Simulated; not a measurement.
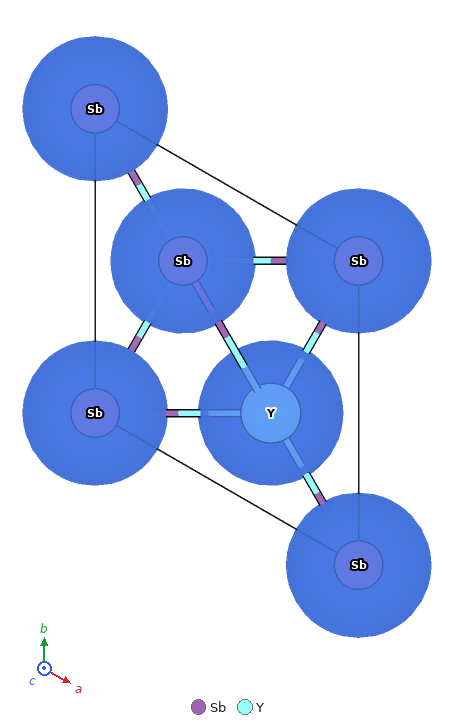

The picture shows: YSb (interface cell). Isosurface of the valence pseudo-density at 0.5 e/Å³ (blue), seen along the c axis. Sticks mark near contacts.

Theory: DFT PBE, scalar-relativistic, plane waves, PAW.

The density is the valence pseudo-density of a PAW calculation; it isn't the true density close to the nuclei.

The calculation's input:

```
crystal:
  lattice:
    - [4.3871064279, 0.0, 0.0]
    - [-2.193553214, 3.7993456157, 0.0]
    - [0.0, 0.0, 23.2523913604]
  atoms:
    - { symbol: Sb, position: [0.0, 0.0, 0.0016944714] }
    - { symbol: "Y", position: [0.0, 0.0, 0.2421692156] }
    - { symbol: "Y", position: [0.6666666667, 0.3333333333, 0.0920386194] }
    - { symbol: Sb, position: [0.3333333333, 0.6666666667, 0.1652283205] }
    - { symbol: "Y", position: [0.3333333333, 0.6666666667, 0.3923486004] }
    - { symbol: Sb, position: [0.6666666667, 0.3333333333, 0.3193766881] }
    - { symbol: "Y", position: [0.0, 0.0, 0.5243180663] }
    - { symbol: Sb, position: [0.0, 0.0, 0.7514383461] }
    - { symbol: Sb, position: [0.6666666667, 0.3333333333, 0.5972899786] }
    - { symbol: "Y", position: [0.3333333333, 0.6666666667, 0.6744974511] }
    - { symbol: Sb, position: [0.3333333333, 0.6666666667, 0.9149721953] }
    - { symbol: "Y", position: [0.6666666667, 0.3333333333, 0.8246280473] }
basis:
  ecutwfc: 420
kpoints:
  mp_grid: { grid: [21, 21, 4] }
hamiltonian:
  xc: pbe
scf:
  occupations: { method: gaussian, width: 0.1 }
output:
  forces: true
  stress: true
  eigenvalues: true
  write_density: true
  write_potential: true
  elf: true
  volumetric_format: npy
```

Run with:

```sh
dft run input.yaml --threads 2 --pin off --max-ram 5120MiB --backend cpu --events-out ev --progress --plain --runs-dir out
```

Question: How is the density connected at this value?

Answer: At this value the density breaks into separate islands; it holds about 70 % of the electrons treated as valence (semicore included). It bridges none of the near contacts. It is pinched off along the shortest Y–Sb (3.05 Å), Y–Sb (3.10 Å) and Y–Sb (3.29 Å) contacts. On the grid the lowest density along these lines, outside the cores, is 0.23 e/Å³ (Y–Sb, 3.05 Å), 0.2 e/Å³ (Y–Sb, 3.10 Å) and 0.15 e/Å³ (Y–Sb, 3.29 Å).

Question: Metal or insulator at this level of theory?

Answer: It has no gap at the Fermi level in this calculation.

Timing: the PBE single point behind this (12 atoms in its input) took 4.9 min (wall time) on 2 threads of Arm Neoverse V1, with a peak memory of 3.6 GiB. The host was shared, and the program was a development build.
